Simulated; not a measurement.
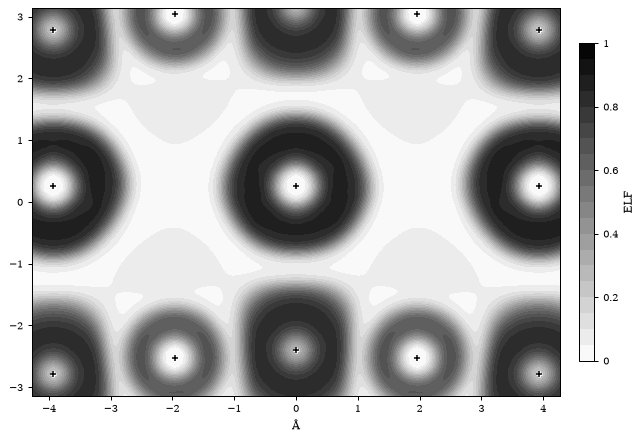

The electron localisation function on a plane through atoms (crosses mark nuclei in the plane).

Computed with an electronic-structure code, DFT PBE, scalar-relativistic, plane waves, PAW.

Candidates:
A. BaTiO3 (interface cell), a = 5.68 Å, b = 5.68 Å, c = 14.49 Å, α = 90.00°, β = 90.00°, γ = 120.00°. Computed without spin polarisation.
B. SrTiO3, a = 7.86 Å, b = 7.86 Å, c = 5.57 Å, α = 90.00°, β = 134.87°, γ = 90.00°. Space group Cm; changed on purpose from its base cell (atom 7 (O) moved -0.200 A along Cartesian [0 0 1]); not relaxed (largest force 1.0 eV/Å); computed without spin polarisation.

**Which candidate gave the map?**

Candidate B: SrTiO3 on the (100) plane of the conventional cell, which holds Sr, Ti and O. Ti–O (1.98 Å): the ELF peaks at about 0.80 in the valence shell of O, 0.6 Å from its nucleus, and is about 0.20 at the midpoint; no shared electron pair shows on this line. Sr–O (2.52 Å): the ELF is about 0.10 at the midpoint (a closed-shell, largely ionic contact).

Wall-clock times: PBE single point (10 atoms), 1.7 min on 2 threads; PBE cell relaxation (30 atoms), 7.7 min on 4 threads. They ran on Intel Xeon at 2.5 GHz (Skylake/Cascade Lake). Each time covers all that its run computed. The hosts were shared, and the program was a development build.
